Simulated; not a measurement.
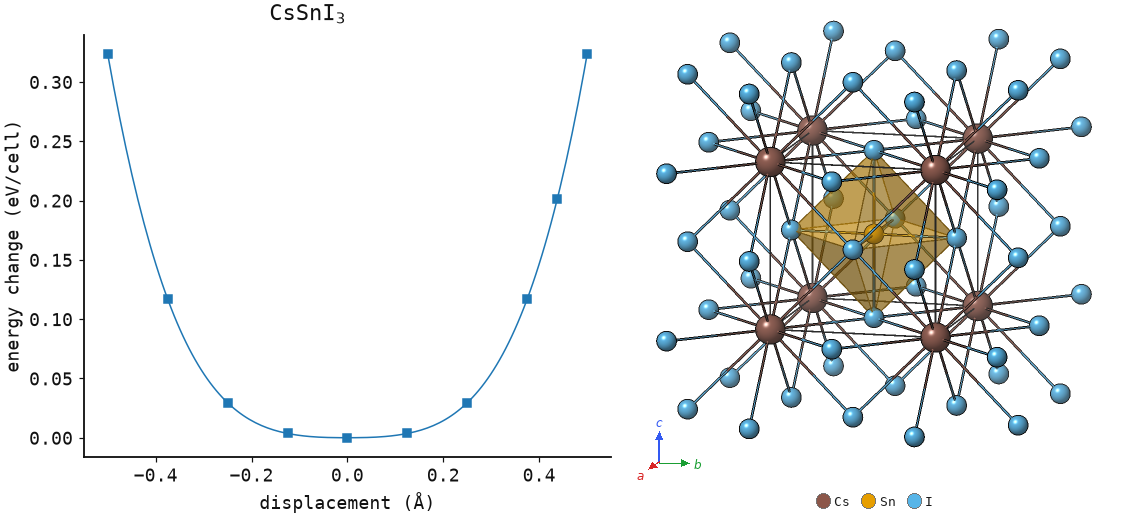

The figure shows the energy change against displacement for CsSnI₃, space group Pm-3m (No. 221). The cell is drawn beside the plot.

The given structure:
```xyz
5
Lattice="6.2057 0.0000 0.0000 0.0000 6.2057 0.0000 0.0000 0.0000 6.2057" Properties=species:S:1:pos:R:3 pbc="T T T"
Cs    0.0000    0.0000    0.0000
Sn    3.1029    3.1029    3.1029
I     0.0000    3.1029    3.1029
I     3.1029    0.0000    3.1029
I     3.1029    3.1029    0.0000
```

Method: all atoms of one element of a crystal moved along a line, all else fixed, by plane-wave density functional theory with PAW datasets, free energies less that of the undisturbed cell, pressure positive in compression; scalar-relativistic. Level: PBEsol, no spin polarisation.

- wave cutoff: 420 eV
- k mesh: 6×6×6
- occupations: Gaussian
- smearing width: 0.03 eV
- k shift: (0, 0, 0) (mesh steps)
- start: as given
- moved element: I
- direction: (−1, 0, 0) (Cartesian unit vector)

The points at displacement −0.375, −0.125, 0.25 and 0.5 follow from computed ones by symmetry.

From this curve and the settings, what does the calculation give for the force along the direction (sum over moved atoms), pressure and gap on the k mesh at the same points?

The force along the direction (sum over moved atoms) falls from 2.32 eV/Å at displacement −0.5000 Å to −2.32 eV/Å at 0.5000 Å, and changes sign near 0.00 Å. The pressure goes from 0.877 GPa at displacement −0.5000 Å to 0.877 GPa at 0.5000 Å, not monotonically, with a low of −0.566 GPa at 0.0000 Å, and changes sign near −0.32 Å and 0.32 Å. The gap on the k mesh stays open and runs from 0.483 eV at displacement −0.5000 Å to 0.483 eV at 0.5000 Å, with its least value, 0.266 eV, at 0.0000 Å.

```json
{"displacement (Å)": "-0.5000", "force along the direction (sum over moved atoms) (eV/Å)": "2.32", "pressure (GPa)": "0.877", "gap on the k mesh (eV)": "0.483"}
{"displacement (Å)": "-0.3750", "force along the direction (sum over moved atoms) (eV/Å)": "1.09", "pressure (GPa)": "0.184", "gap on the k mesh (eV)": "0.401"}
{"displacement (Å)": "-0.2500", "force along the direction (sum over moved atoms) (eV/Å)": "0.39", "pressure (GPa)": "-0.254", "gap on the k mesh (eV)": "0.333"}
{"displacement (Å)": "-0.1250", "force along the direction (sum over moved atoms) (eV/Å)": "0.08", "pressure (GPa)": "-0.491", "gap on the k mesh (eV)": "0.284"}
{"displacement (Å)": "0.0000", "force along the direction (sum over moved atoms) (eV/Å)": "0.00", "pressure (GPa)": "-0.566", "gap on the k mesh (eV)": "0.266"}
{"displacement (Å)": "0.1250", "force along the direction (sum over moved atoms) (eV/Å)": "-0.08", "pressure (GPa)": "-0.491", "gap on the k mesh (eV)": "0.284"}
{"displacement (Å)": "0.2500", "force along the direction (sum over moved atoms) (eV/Å)": "-0.39", "pressure (GPa)": "-0.254", "gap on the k mesh (eV)": "0.333"}
{"displacement (Å)": "0.3750", "force along the direction (sum over moved atoms) (eV/Å)": "-1.09", "pressure (GPa)": "0.184", "gap on the k mesh (eV)": "0.401"}
{"displacement (Å)": "0.4375", "force along the direction (sum over moved atoms) (eV/Å)": "-1.62", "pressure (GPa)": "0.494", "gap on the k mesh (eV)": "0.441"}
{"displacement (Å)": "0.5000", "force along the direction (sum over moved atoms) (eV/Å)": "-2.32", "pressure (GPa)": "0.877", "gap on the k mesh (eV)": "0.483"}
```

Keep in mind: reference crystal is not relaxed.

Time and hardware: 6 of the runs behind this (PBEsol single point; inputs of 5 atoms) took 19 to 55 s of wall time each (median 39 s), on one thread of Arm Neoverse V1 or Arm Neoverse V2. Launch command: `dft run input.yaml --threads 1 --pin off --max-ram 2560MiB --backend cpu --events-out ev --progress --plain --runs-dir out`. The hosts were shared, and the program was a development build.
